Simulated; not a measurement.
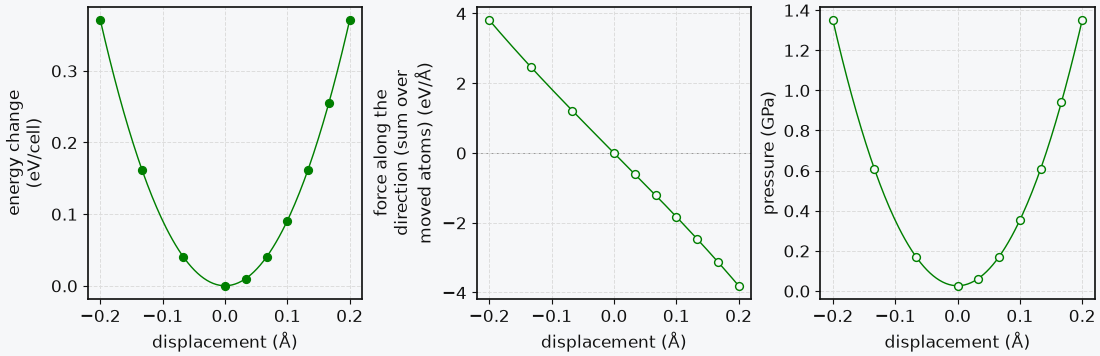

The picture above shows the energy change, force along the direction (sum over moved atoms) and pressure against displacement for Al₃GaN₄, space group P-43m (No. 215).

The given structure:
```
CELL_PARAMETERS angstrom
4.40699 0.00000 0.00000
0.00000 4.40699 0.00000
0.00000 0.00000 4.40699
ATOMIC_POSITIONS crystal
Al 0.50000 0.50000 0.00000
Al 0.50000 0.00000 0.50000
Al 0.00000 0.50000 0.50000
Ga 0.00000 0.00000 0.00000
N 0.74471 0.74471 0.25529
N 0.74471 0.25529 0.74471
N 0.25529 0.74471 0.74471
N 0.25529 0.25529 0.25529
```

Calculation: one atom of a crystal moved along a line, all else fixed, by plane-wave density functional theory with PAW datasets, free energies less that of the undisturbed cell, pressure positive in compression; scalar-relativistic. Level: PBEsol, no spin polarisation.

wave cutoff 420 eV; k mesh 6×6×6; occupations Gaussian; smearing width 0.05 eV; k shift (0, 0, 0) (mesh steps); start relaxed; moved atom 4; direction (0.7071, 0.7071, 0) (Cartesian unit vector).

The points at displacement −0.1333, 0.0667 and 0.2 follow from computed ones by symmetry.

Is the given structure stable along this path?

Answer. Yes: the energy rises on both sides of the starting structure, which is therefore a minimum along this path.

Read off the course of the force along the direction (sum over moved atoms).

Answer. It falls from 3.81 eV/Å at displacement −0.2000 Å to −3.81 eV/Å at 0.2000 Å, and changes sign near 0.000 Å.

The computed values:

```tsv
displacement (Å)	energy change (eV/cell)	force along the direction (sum over moved atoms) (eV/Å)	pressure (GPa)
-0.2000	0.3707	3.81	1.350
-0.1333	0.1622	2.46	0.608
-0.0667	0.0402	1.21	0.171
0.0000	0.0000	0.00	0.026
0.0333	0.0100	-0.60	0.062
0.0667	0.0402	-1.21	0.171
0.1000	0.0908	-1.83	0.353
0.1333	0.1622	-2.46	0.608
0.1667	0.2554	-3.12	0.941
0.2000	0.3707	-3.81	1.350
```

Time and hardware: 7 of the runs behind this (PBEsol single point; inputs of 8 atoms) needed 4.4 to 15 s of wall time each (median 12 s), on 2 threads of Arm Neoverse V1 or Intel Xeon Platinum 8375C (Ice Lake). Launch command: `dft run input.yaml --threads 2 --pin off --max-ram 5120MiB --backend cpu --events-out ev --progress --plain --runs-dir out`. The hosts were shared, so the times are rough. The program was a development build.
